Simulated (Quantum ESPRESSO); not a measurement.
**MgB₂: band-structure run (part 3 of 3)**

The same run, continued: MgB₂ (P6/mmm, 3 atoms in the cell); Kohn-Sham DFT of a periodic cell, PBE, spin-orbit coupling, PseudoDojo 0.4 FR PBE standard, no spin polarisation (Quantum ESPRESSO 7.5); cutoff 1142.88 eV, 10×10×8 k-mesh, fermi-dirac of 0.05 eV. The structure derives from an entry of the Crystallography Open Database.

Geometry of the input (Å; fractional positions):
```
3.0850  0.0000  0.0000
-1.5425  2.6717  0.0000
0.0000  0.0000  3.5230
Mg 0.0000  0.0000  0.0000
B  0.6667  0.3333  0.5000
B  0.3333  0.6667  0.5000
```

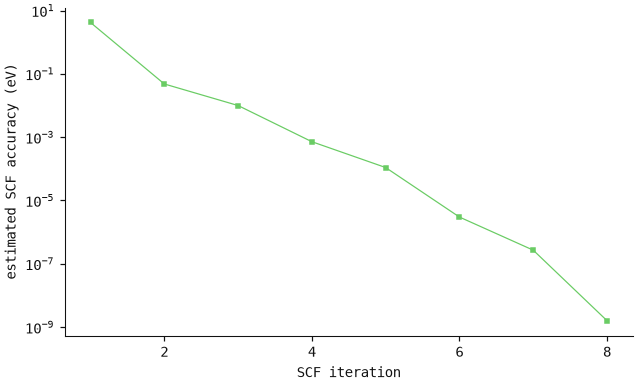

Figure 1. Convergence of the self-consistent field: estimated SCF accuracy against the iteration. The field takes 8 iterations in all.

Summary:

| quantity | value |
| --- | --- |
| outcome | converged |
| space group (tolerance 0.01 Å) | P6/mmm (191) |
| electrons treated | 16 |
| free energy | −1776.5891 eV |
| Fermi energy | 9.224 eV |
| gap on the k-point mesh | none (metallic) |
| pressure | −0.86 GPa |
| largest force (length of the vector) | under 0.001 eV/Å |
| wall time | 2 min |
| peak memory | 0.23 GiB |

Hardware used: one thread of Intel Xeon 6975P-C (Granite Rapids). The host was shared with other jobs.
